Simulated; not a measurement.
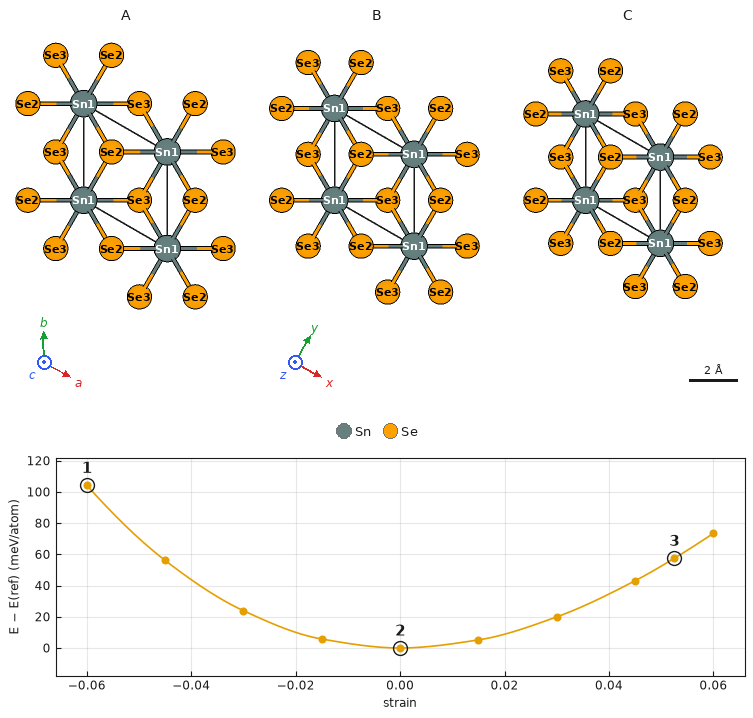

A scan of solid SnSe2 (P-3m1): the cell is strained equally along x and y, with the atoms kept at their fractional coordinates. x, y and z are the Cartesian axes of the input. The frames are shuffled; the numbered points of the plot belong to them. Style: ball-and-stick. Shown: the cell of the calculation, along the c axis.

All numbers below come from DFT PBE, scalar-relativistic, plane waves, PAW. Set-up: plane-wave cutoff 420 eV; k-point mesh 12 × 12 × 4; occupations gaussian; smearing width 0.05 eV; no spin polarisation. Energies (free energies at the smearing named) are counted from the relaxed crystal.

### Which frame belongs to which numbered point?

Point 1 is frame C (the strain −0.06, 104.2 meV/atom); 2 is frame B (the strain 0.00, 0.0 meV/atom); 3 is frame A (the strain 0.0525, 57.4 meV/atom). Of the computed points the lowest is at the strain 0.00, 0.0 meV/atom. The curvature at zero strain, (1/V) d²E/dε², is about 260 GPa; it is C₁₁ + C₂₂ + 2C₁₂ with clamped ions. The distortion keeps the space group P-3m1. At the strain −0.06 the cell of the drawing goes a 3.872 → 3.639 Å, b 3.872 → 3.639 Å.

Limits of the set-up: without a dispersion correction the spacing of layers or molecules that only dispersion holds together is unreliable.

Run times: 10 of the runs behind this (PBE single point; inputs of 3 atoms) took 5.8 to 9.8 s of wall time each (median 6.7 s), on one thread of Arm Neoverse V2. Launch command: `dft run input.yaml --threads 1 --pin off --max-ram 2560MiB --backend cpu --events-out ev --progress --plain --runs-dir out`. The hosts were shared with other jobs. The program was a development build.
